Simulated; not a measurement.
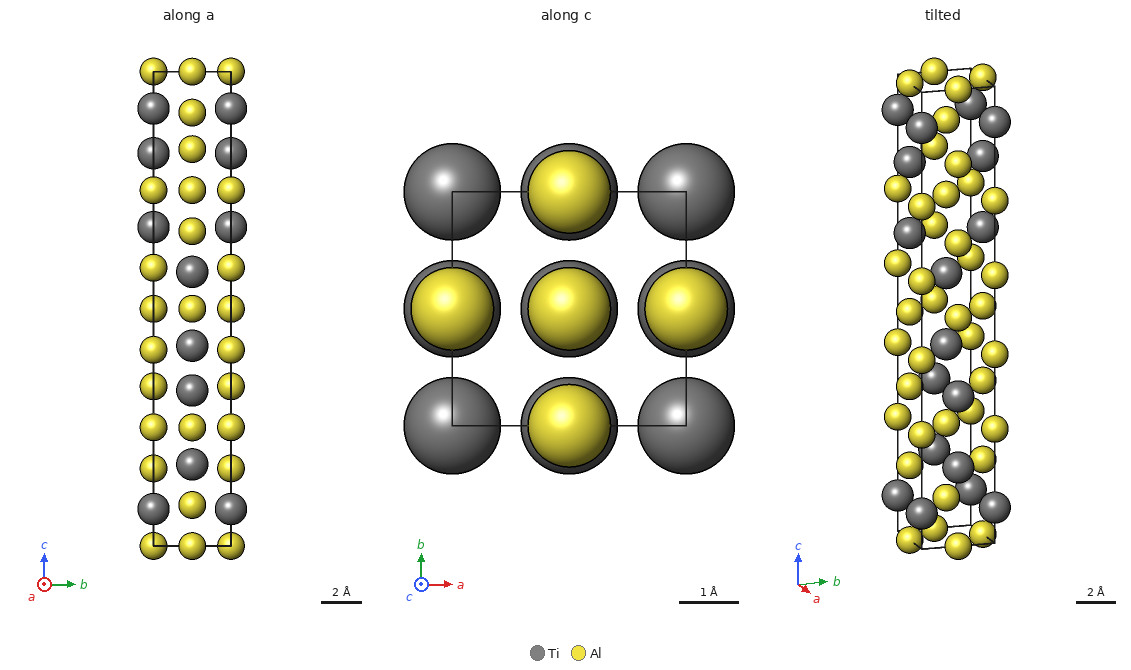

View along the a axis, along the c axis and slightly off an axis, drawn as a spheres-only model. The edges of the conventional unit cell are marked.

The structure is one of TiAl2. Space group I4_1/amd (No. 141), lattice body-centred tetragonal. In the cell are 8 Ti, 16 Al, which makes 8 formula units.

The initial geometry was a structure listed in the Materials Project. The geometry is the end of a relaxation with DFT PBE, scalar-relativistic, plane waves, PAW.

The PBE cell relaxation behind this (12 atoms in its input) took 17 min of wall time on one thread of Intel Xeon Platinum 8259CL (Skylake/Cascade Lake), with a peak memory of 1.6 GiB. The host was shared, and the program was a development build.
